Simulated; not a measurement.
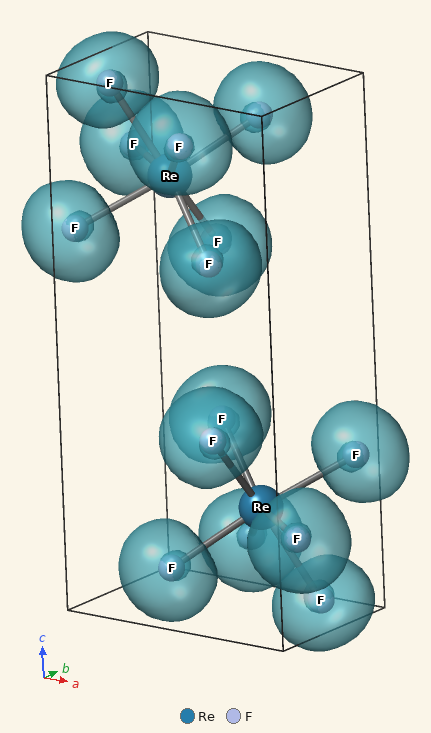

*ReF7. Isosurface of the ELF at 0.65 (cyan), seen at an oblique angle. Core shells and regions of very low density are left out. Sticks mark near contacts.*

Space group P-1; a structure from a database of computed crystals, not necessarily the ambient phase; not relaxed (largest force 0.7 eV/Å); computed pressure about −4 GPa in this cell; computed without spin polarisation.

Theory: DFT, r2SCAN, plane-wave PAW, default files, scalar-relativistic.

In a PAW calculation such maps are meaningful between the atoms, not at the nuclei.

```
CELL_PARAMETERS angstrom
5.05829 0.00000 0.00000
-2.09924 4.64362 0.00000
-0.50432 -0.41549 9.12546
ATOMIC_POSITIONS crystal
Re 0.13919 0.86961 0.75242
Re 0.86081 0.13039 0.24758
F 0.82564 0.58063 0.65308
F 0.17436 0.41937 0.34692
F 0.42899 0.15953 0.86403
F 0.57101 0.84047 0.13597
F 0.94366 0.72909 0.92177
F 0.05634 0.27091 0.07823
F 0.21662 0.15048 0.61149
F 0.78338 0.84952 0.38851
F 0.30297 0.63493 0.83809
F 0.69703 0.36507 0.16191
F 0.34651 0.78303 0.60978
F 0.65349 0.21697 0.39022
F 0.88691 0.05272 0.77714
F 0.11309 0.94728 0.22286
```

Describe the localisation domains.

Answer. The surface consists of 14 regions wrapped around F (the valence shell of each), counted in one cell of 16 atoms. Regions shared between cells count once. Along the contacts the grid gives the following. Re–F (1.84 Å): the ELF peaks at about 0.75 in the valence shell of F, 0.6 Å from its nucleus, and drops to about 0.25 between the two atoms; no localised pair shows between them. Re–F (1.88 Å): the ELF peaks at about 0.75 in the valence shell of F, 0.6 Å from its nucleus, and drops to about 0.25 between the two atoms: no localised pair shows between them.

Does the calculation give a band gap?

Answer. It is gapped, with a Kohn–Sham gap of 2.4 eV on the k-point mesh, an upper bound to the gap of this method.

The run behind this (16 atoms in its input) took 1.7 min of wall time on one thread of Arm Neoverse V2. Launch command: `dft run input.yaml --threads 1 --pin off --max-ram 2560MiB --backend cpu --events-out ev --progress --plain --runs-dir out`. The host was shared, so the time is rough. The program was a development build.
